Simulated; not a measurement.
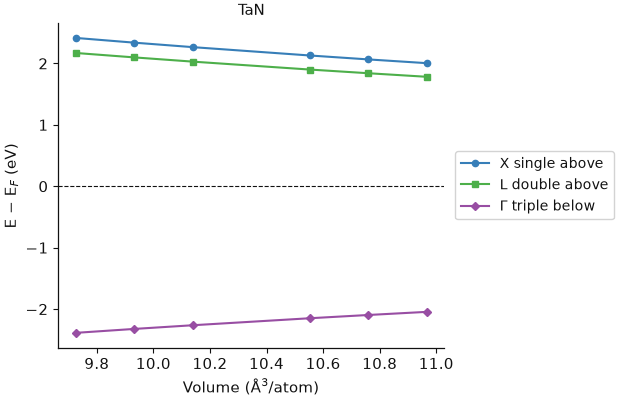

Levels at named k points against volume, from the Fermi level of each run. Each is named by its point, its degeneracy (spin aside) and its side of the Fermi level at the middle volume, where it is the nearest level on that side.

System: rocksalt TaN, space group Fm-3m (No. 225), 2 atoms in the primitive cell. The cell is scaled at fixed shape and fractional positions; at the middle volume, cubic a = 4.387 Å. PBE, built-in PAW, no spin polarisation, no spin-orbit coupling, 10×10×10 k mesh, 420 eV cutoff, Fermi-Dirac smearing of 0.05 eV.

> How does each level move against the Fermi level from 9.73 Å³/atom to 10.97 Å³/atom?

X single above goes from +2.42 to +2.00 eV, L double above goes from +2.17 to +1.78 eV and Γ triple below goes from −2.39 to −2.04 eV.

```
       volume  X single above (eV)  L double above (eV)  Γ triple below (eV)
 9.73 Å³/atom                 2.42                 2.17                −2.39
 9.93 Å³/atom                 2.34                 2.10                −2.32
10.14 Å³/atom                 2.27                 2.03                −2.26
10.55 Å³/atom                 2.13                 1.90                −2.15
10.76 Å³/atom                 2.06                 1.84                −2.10
10.97 Å³/atom                 2.00                 1.78                −2.04
```

Spin-orbit coupling is left out, which matters for Ta. The usual form of TaN is the ε phase (P-62m). The Fermi level is that of this mesh and smearing. The pressure runs from 42 to −6 GPa along the series.

Timing: 6 timed runs behind this (PBE single point; inputs of 2 atoms) took 0.92 to 1.2 s of wall time each (median 0.96 s), on one thread of Intel Xeon at 2.3 GHz. Launch command: `dft run input.yaml --threads 1 --pin off --max-ram 3584MiB --backend cpu --events-out ev --progress --plain --runs-dir out`. The hosts were shared with other jobs. The program was a development build.
